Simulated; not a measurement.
Given this structure:

```cif
data_structure
_symmetry_space_group_name_H-M 'P 32 2 1'
_symmetry_Int_Tables_number 154
_cell_length_a 4.9153
_cell_length_b 4.9153
_cell_length_c 5.4221
_cell_angle_alpha 90.000
_cell_angle_beta 90.000
_cell_angle_gamma 120.000
_cell_volume 113.45
loop_
_atom_site_label
_atom_site_type_symbol
_atom_site_symmetry_multiplicity
_atom_site_Wyckoff_symbol
_atom_site_fract_x
_atom_site_fract_y
_atom_site_fract_z
_atom_site_occupancy
Si1 Si 3 a 0.46612 0.00000 0.66667 1
O1 O 6 c 0.27398 0.41015 0.22023 1
```

Question: Interpret the file: composition, symmetry and coordination.

Answer: The formula is SiO2. The lattice is primitive hexagonal and the space group P3_221 (No. 154). Counting shared atoms by their share gives 3 Si, 6 O, or 9 atoms. The polyhedra are SiO4 tetrahedra; they share corners. About every Si there are four O in a tetrahedral arrangement at 1.62 Å. Each O has two Si in a bent arrangement at 1.62 Å. The bonds build a three-dimensional framework.

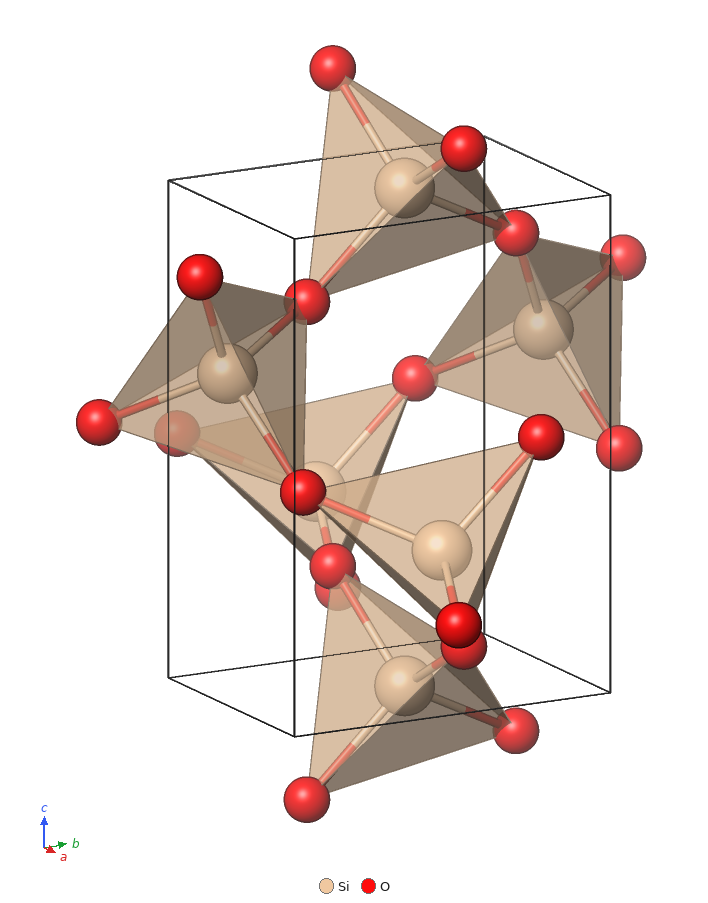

Polyhedral representation of a periodic structure, projected slightly off an axis. The frame is the conventional unit cell; atoms at its boundary are shown with their periodic copies. Some atoms of the next cells are drawn as well.

The model was built from a structure as deposited in the Crystallography Open Database. Atoms and cell were optimised with the program, DFT PBE+D3(BJ), scalar-relativistic, plane waves, PAW.

Run time: a run of the PBE+D3(BJ) cell relaxation behind this (9 atoms in its input) took 8.6 s on 2 threads of Intel Xeon Gold 6455B (Sapphire Rapids), with a peak memory of 0.43 GiB. Launch command: `dft run input.yaml --threads 2 --pin off --max-ram 5120MiB --backend cpu --events-out ev --progress --plain --runs-dir out`. The host was shared, and the program was a development build.
